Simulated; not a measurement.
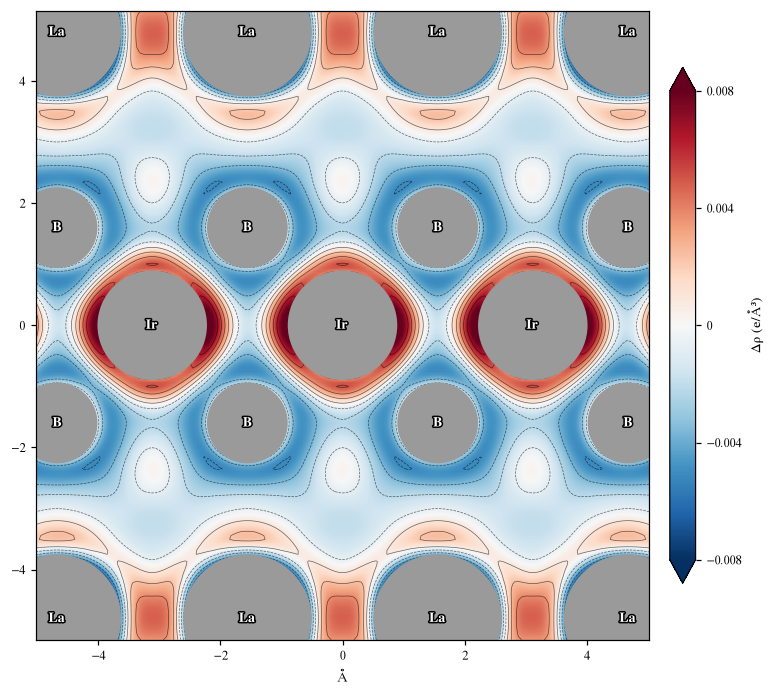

LaB2Ir3: difference of two self-consistent densities at the same geometry, ρ(LDA) − ρ(PBE), on the (110) plane of the conventional cell. Grey discs cover the cores, where the PAW densities can't be compared. Cores are masked to 1.0 Å (La), 0.7 Å (B) and 0.9 Å (Ir).

Space group P6/mmm. Spin-orbit coupling, left out here, splits and shifts the levels of such heavy elements, by tenths of an eV up to several eV.

Both runs: unnamed code, scalar-relativistic, plane waves and PAW, same cutoff, k-points and PAW files (made with PBE).

```cif
data_structure
_symmetry_space_group_name_H-M 'P 1'
_symmetry_Int_Tables_number 1
_cell_length_a 5.5430
_cell_length_b 5.5430
_cell_length_c 3.1160
_cell_angle_alpha 90.000
_cell_angle_beta 90.000
_cell_angle_gamma 120.000
_cell_volume 82.91
loop_
_atom_site_label
_atom_site_type_symbol
_atom_site_fract_x
_atom_site_fract_y
_atom_site_fract_z
_atom_site_occupancy
La1 La 0.00000 0.00000 0.00000 1
B1 B 0.33333 0.66667 0.00000 1
B2 B 0.66667 0.33333 0.00000 1
Ir1 Ir 0.50000 0.00000 0.50000 1
Ir2 Ir 0.50000 0.50000 0.50000 1
Ir3 Ir 0.00000 0.50000 0.50000 1
```

Q: How does the change of level move the electrons?

A: Against PBE, and outside the masked cores, the largest gain lies at the edge of the masked core of Ir, and the largest loss, 0.005 e/Å³, lies 0.8 Å from a boron nucleus.
Bader charges are La +1.49, B 0.00 and Ir −0.50 e with PBE and La +1.47, B +0.07 and Ir −0.54 e with LDA. Among metals such charges hang on how the charge between the atoms is shared out.
At this volume the pressure is 4 GPa with PBE and −7 GPa with LDA.

Timing: of two timed runs behind this (inputs of 6 atoms), the shorter needed 31 s of wall time and the longer 33 s, on 2 threads of Arm Neoverse V1. Launch command: `dft run input.yaml --threads 2 --pin off --max-ram 4096MiB --backend cpu --events-out ev --progress --plain --runs-dir out`. The hosts were shared, and the program was a development build.
